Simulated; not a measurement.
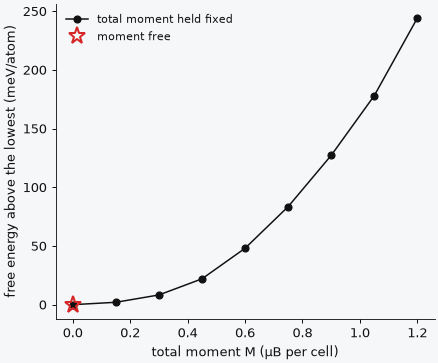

Fixed-spin-moment scan.
The run: NiHg (P4/mmm, 2 atoms in the cell), by DFT, r2SCAN, PAW, plane waves, scalar-relativistic; cutoff 500 eV, 8×8×8 k-mesh, Fermi–Dirac smearing of 0.05 eV, collinear spins.

Which total moment is preferred in this cell?

Answer. Among the held moments the energy is lowest at M = 0 μB. The best free run ends at M = 0.0 μB, at or below every held value. Antiparallel orders weren't tried, and these are the states found from these starts; lower ones may exist.

Timing: 11 timed runs behind this (inputs of 2 atoms) took 4.7 to 20 s of wall time each (median 12 s), on 2 threads (processor not recorded). The program was a development build.
